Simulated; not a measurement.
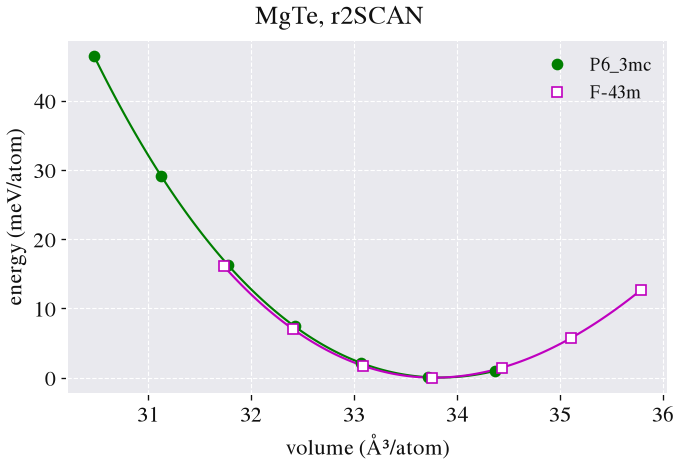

The plot gives the computed energy against volume, with one curve for each structure, for MgTe. Each energy curve has its own zero, so the curves don't rank the structures.

Method: all-electron LAPW DFT, no spin polarisation; energies at scaled volumes of the given cell, shape and fractions fixed, counted from the fit's minimum, third-order Birch-Murnaghan fit. Level: r2SCAN.

occupations Fermi–Dirac; smearing width 0.05 eV; potentials all electron LAPW, scalar relativistic.

Settings that differ: P6_3mc: k mesh 7×7×4; F-43m: k mesh 7×7×7.

Give the values behind the plot as a table.

P6_3mc:
| volume (Å³/atom) | energy (meV/atom) |
| --- | --- |
| 30.48 | 46.40 |
| 31.13 | 29.16 |
| 31.77 | 16.30 |
| 32.42 | 7.41 |
| 33.07 | 2.09 |
| 33.72 | 0.04 |
| 34.37 | 0.96 |

F-43m:
| volume (Å³/atom) | energy (meV/atom) |
| --- | --- |
| 31.74 | 16.10 |
| 32.41 | 6.97 |
| 33.09 | 1.73 |
| 33.76 | 0.00 |
| 34.44 | 1.44 |
| 35.11 | 5.76 |
| 35.79 | 12.64 |

Note: the atomic fractions, and in a volume scan the shape, are frozen while scaling, which makes layered, chain and framework solids too stiff.

Run times: of two timed runs behind this (r2SCAN equation of state; inputs of 2 to 4 atoms), the shorter needed 2.4 min of wall time and the longer 2.7 min, on 1 to 2 threads of Arm Neoverse V1 or Intel Xeon at 2.5 GHz (Skylake/Cascade Lake). The hosts were shared, and the program was a development build.
